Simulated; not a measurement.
**ZrS: a changed input and its effect**

System: ZrS (4 atoms in the cell).
Method of run A: DFT, r2SCAN, dispersion d3bjatm, plane waves, PAW, no spin polarisation.

The structure derives from an entry of the Crystallography Open Database. Text and figures count atoms from 1; the logs count them from 0 in places.

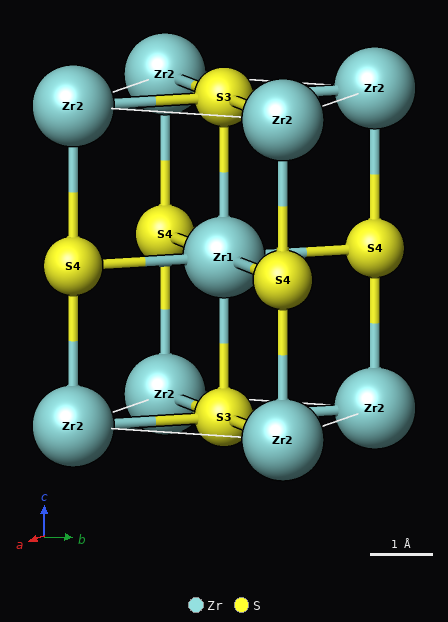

**Figure 1.** The structure (ball-and-stick view of the cell of the calculation, seen slightly off an axis; atoms are numbered from 1 in the order of the input). An atom can appear more than once, as a periodic image. Near neighbours in the periodic cell (some may lie outside the picture): Zr has 6 S at 2.61 Å; S has 6 Zr at 2.61 Å.

### Input file, run A
```yaml
crystal:
  lattice:
    - [0.0, -2.6124645017, -2.6124645017]
    - [0.0, 2.6124645017, -2.6124645017]
    - [5.2249290034, 0.0, 0.0]
  atoms:
    - { symbol: Zr, position: [0.5, 0.5, 0.5] }
    - { symbol: Zr, position: [0.0, 0.0, 0.0] }
    - { symbol: S, position: [0.5, 0.5, 0.0] }
    - { symbol: S, position: [0.0, 0.0, 0.5] }
  symmetry: { detect: false }
basis:
  ecutwfc: "40.4 Ry"
kpoints:
  mp_grid: { grid: [10, 10, 8] }
hamiltonian:
  xc: r2scan
  dispersion: d3bjatm
scf:
  occupations: { method: gaussian, width: 0.15 }
output:
  forces: true
  eigenvalues: true
  stress: true
```

Launched with:
```bash
dft run input.yaml --threads 2 --pin off --max-ram 5120MiB --backend cpu --events-out ev --progress --plain --runs-dir out
```

Hardware: 2 threads of Intel Xeon (Granite Rapids), 64 GiB of memory available, shared host.

### Output, shortened to warnings, some set-up lines, iterations and results (run A)
```
Basis set: ecut = 549.6700021689576 eV, 2071 PW (Γ), exchange–correlation on 120×120×160 points (64 copies of the dense FFT grid, shifted against one another)
Symmetry: 1 space group operations
k-points: 404 of 800 (time reversal used)
Initial density: superposition of atomic densities (neutral atoms: chi_scale 0, normalization atom), corrected by the library's trained network
[...]
SCF iter   1: F=—  HF=-10208.648894 eV  |F-HF|=—  |Δ(HF+E_count)|=         —  Δρ=7.50e-3  dr2=3.99e-2  dr2_τ=3.34e-2  ethr=1.77e-3  ⟨swp⟩=5.1  Hψ=89171  notcnv=0
SCF iter   2: F=—  HF=-10208.785352 eV  |F-HF|=—  |Δ(HF+E_count)|=   1.36e-1  Δρ=4.86e-3  dr2=1.59e-2  dr2_τ=4.88e-4  ethr=1.11e-4  ⟨swp⟩=2.0  Hψ=23317  notcnv=0  defer=714
SCF iter   3: F=—  HF=-10208.784950 eV  |F-HF|=—  |Δ(HF+E_count)|=   4.02e-4  Δρ=8.96e-4  dr2=5.15e-4  dr2_τ=1.94e-4  ethr=4.42e-5  ⟨swp⟩=2.6  Hψ=17144  notcnv=0  defer=714
SCF iter   4: F=—  HF=-10208.785066 eV  |F-HF|=—  |Δ(HF+E_count)|=   1.16e-4  Δρ=3.40e-4  dr2=4.61e-5  dr2_τ=3.25e-6  ethr=1.43e-6  ⟨swp⟩=2.0  Hψ=13820  notcnv=0  defer=714
SCF iter   5: F=—  HF=-10208.785111 eV  |F-HF|=—  |Δ(HF+E_count)|=   4.46e-5  Δρ=7.29e-5  dr2=3.01e-6  dr2_τ=1.25e-7  ethr=1.28e-7  ⟨swp⟩=2.4  Hψ=15665  notcnv=0  defer=714
SCF iter   6: F=—  HF=-10208.785116 eV  |F-HF|=—  |Δ(HF+E_count)|=   5.14e-6  Δρ=1.66e-5  dr2=2.53e-7  dr2_τ=4.19e-9  ethr=8.36e-9  ⟨swp⟩=2.2  Hψ=15519  notcnv=0  defer=714
SCF iter   7: F=-10208.785116 eV  HF=-10208.785116 eV  |F-HF|=1.23e-8  |Δ(HF+E_count)|=   3.50e-7  Δρ=5.61e-6  dr2=4.11e-8  dr2_τ=3.40e-9  ethr=2.78e-10  ⟨swp⟩=8.8  Hψ=46698  …
SCF 1 converged in 7 iterations: F = -10208.785116 eV  dr2 = 4.11e-8
SCF converged after 7 iterations
Free energy (F): -10208.785116 eV
Harris-Foulkes:  -10208.785116 eV  (|F-HF|=1.23e-8)
Internal energy: -10208.755764 eV  (E = F + TS)
E sigma→0 (E₀):  -10208.770440 eV
Entropy (-TS):   -0.029352 eV (-7.338 meV/atom)
Fermi energy:    15.079012 eV
--- Per-component energies (eV) ---
  E_band       = -160.631514
  E_kinetic    = 889.043740
  E_local      = -1378.297834  (includes V_loc(G=0)·N_el)
  E_nonlocal   = 214.658596
  E_hartree    = 434.856779
  E_xc         = -499.537836
  E_vxc        = -616.896118  (∫ρ·V_xc dr)
  E_paw        = -7161.230094  (= ΣΔE_a)
  E_vpaw       = -172.215790  (= ΣTr[D̂ρ^β])
  E_aug_tail   = 0.000004  (compensation charges beyond the density's cutoff)
  E_vtau       = 33.364842  (kinetic-family band-sum trace: ∫τ·v_τ [+ j·A + Jᵃ·Aᵃ] dr)
  E_ewald      = -2706.885469
  E_disp       = -0.814633  (pairwise vdW)
  E_core_change = -0.549017  (= ΣΔE_core)
  E_smearing   = -0.029352  (= −TS)
  E_closure    = 0.000000  (closes the sum)
  Σ components = -10208.785116   (vs F -10208.785116, Δ=0.00e0)
--- Forces (eV/Å), atoms counted from 1 ---
  atom   1  Zr     0.00000001    -0.00000002    -0.00000003
  atom   2  Zr     0.00000000     0.00000001    -0.00000002
  atom   3  S     -0.00000001     0.00000000    -0.00000000
  atom   4  S     -0.00000001    -0.00000000    -0.00000000
  max |Σ_I F_I| component: 5.73e-8 eV/Å
--- Stress (GPa, compression-positive) ---
       -2.006790       0.000000      -0.000000
        0.000000      -1.385969       0.000001
       -0.000000       0.000001      -1.385968
  P = ⅓ Tr σ = -1.5929 GPa (-15.929 kbar)
```

The input of run B differs as follows (lines with − go, lines with + come):
```diff
-  symmetry: { detect: false }
-  ecutwfc: "40.4 Ry"
+  ecutwfc: 500
-  dispersion: d3bjatm
```

Predict how the results change.

The total energies belong to different models, so their difference says nothing on which is more stable or more accurate. The pressure goes from −1.59 to −0.05 GPa. The number of SCF iterations is the same. The irreducible k-points go from 404 to 105. The plane waves at Γ go from 2071 to 1827. On the same kind of shared host run B took about 0.17 times as long.

### Output, shortened to warnings, some set-up lines, iterations and results (run B)
```
Basis set: ecut = 500 eV, 1827 PW (Γ), exchange–correlation on 108×108×160 points (64 copies of the dense FFT grid, shifted against one another)
Symmetry: 32 space group operations
k-points: 105 of 800
Initial density: superposition of atomic densities (neutral atoms: chi_scale 0, normalization atom), corrected by the library's trained network
[...]
SCF iter   1: F=—  HF=-10207.831060 eV  |F-HF|=—  |Δ(HF+E_count)|=         —  Δρ=7.44e-3  dr2=3.98e-2  dr2_τ=3.41e-2  ethr=1.77e-3  ⟨swp⟩=5.1  Hψ=23043  notcnv=0
SCF iter   2: F=—  HF=-10207.967476 eV  |F-HF|=—  |Δ(HF+E_count)|=   1.36e-1  Δρ=4.82e-3  dr2=1.59e-2  dr2_τ=4.75e-4  ethr=1.10e-4  ⟨swp⟩=2.0  Hψ=6039  notcnv=0  defer=159
SCF iter   3: F=—  HF=-10207.967088 eV  |F-HF|=—  |Δ(HF+E_count)|=   3.88e-4  Δρ=8.98e-4  dr2=5.17e-4  dr2_τ=1.94e-4  ethr=4.41e-5  ⟨swp⟩=2.6  Hψ=4431  notcnv=0  defer=159
SCF iter   4: F=—  HF=-10207.967204 eV  |F-HF|=—  |Δ(HF+E_count)|=   1.16e-4  Δρ=3.41e-4  dr2=4.63e-5  dr2_τ=3.32e-6  ethr=1.44e-6  ⟨swp⟩=2.0  Hψ=3598  notcnv=0  defer=159
SCF iter   5: F=—  HF=-10207.967249 eV  |F-HF|=—  |Δ(HF+E_count)|=   4.50e-5  Δρ=7.33e-5  dr2=3.02e-6  dr2_τ=1.22e-7  ethr=1.28e-7  ⟨swp⟩=2.4  Hψ=4139  notcnv=0  defer=159
SCF iter   6: F=—  HF=-10207.967254 eV  |F-HF|=—  |Δ(HF+E_count)|=   5.11e-6  Δρ=1.65e-5  dr2=2.48e-7  dr2_τ=3.60e-9  ethr=8.40e-9  ⟨swp⟩=2.2  Hψ=3990  notcnv=0  defer=159
SCF iter   7: F=-10207.967255 eV  HF=-10207.967255 eV  |F-HF|=7.05e-9  |Δ(HF+E_count)|=   3.49e-7  Δρ=4.05e-6  dr2=1.22e-8  dr2_τ=1.94e-10  ethr=2.78e-10  ⟨swp⟩=8.6  Hψ=12071 …
SCF 1 converged in 7 iterations: F = -10207.967255 eV  dr2 = 1.22e-8
SCF converged after 7 iterations
Free energy (F): -10207.967255 eV
Harris-Foulkes:  -10207.967255 eV  (|F-HF|=7.05e-9)
Internal energy: -10207.937902 eV  (E = F + TS)
E sigma→0 (E₀):  -10207.952578 eV
Entropy (-TS):   -0.029352 eV (-7.338 meV/atom)
Fermi energy:    15.078857 eV
--- Per-component energies (eV) ---
  E_band       = -160.631314
  E_kinetic    = 889.031151
  E_local      = -1378.289020  (includes V_loc(G=0)·N_el)
  E_nonlocal   = 214.663090
  E_hartree    = 434.854575
  E_xc         = -499.527105
  E_vxc        = -616.882584  (∫ρ·V_xc dr)
  E_paw        = -7161.236124  (= ΣΔE_a)
  E_vpaw       = -172.223373  (= ΣTr[D̂ρ^β])
  E_aug_tail   = 0.000017  (compensation charges beyond the density's cutoff)
  E_vtau       = 33.362489  (kinetic-family band-sum trace: ∫τ·v_τ [+ j·A + Jᵃ·Aᵃ] dr)
  E_ewald      = -2706.885469
  E_core_change = -0.549017  (= ΣΔE_core)
  E_smearing   = -0.029352  (= −TS)
  E_closure    = -0.000000  (closes the sum)
  Σ components = -10207.967255   (vs F -10207.967255, Δ=0.00e0)
--- Forces (eV/Å), atoms counted from 1 ---
  atom   1  Zr     0.00000000     0.00000000     0.00000000
  atom   2  Zr     0.00000000     0.00000000     0.00000000
  atom   3  S      0.00000000    -0.00000000     0.00000000
  atom   4  S      0.00000000     0.00000000    -0.00000000
  max |Σ_I F_I| component: 1.63e-30 eV/Å
--- Stress (GPa, compression-positive) ---
       -0.460690      -0.000000       0.000000
       -0.000000       0.160084       0.000000
        0.000000       0.000000       0.160084
  P = ⅓ Tr σ = -0.0468 GPa (-0.468 kbar)
```

### The two runs side by side

| quantity | run A | run B |
| --- | --- | --- |
| outcome | converged | converged |
| free energy per atom (eV) | −2552.1963 | −2551.9918 |
| energy per atom, smearing taken to zero (eV) | −2552.1926 | −2551.9881 |
| gap on the mesh (eV) | 0.00 | 0.00 |
| pressure (GPa) | −1.59 | −0.05 |
| largest force (eV/Å) | 0.000 | 0.000 |
| SCF iterations | 7 | 7 |
| irreducible k-points | 404 | 105 |
| plane waves at Γ | 2071 | 1827 |
| wall time (shared host) | 37 s | 6.4 s |
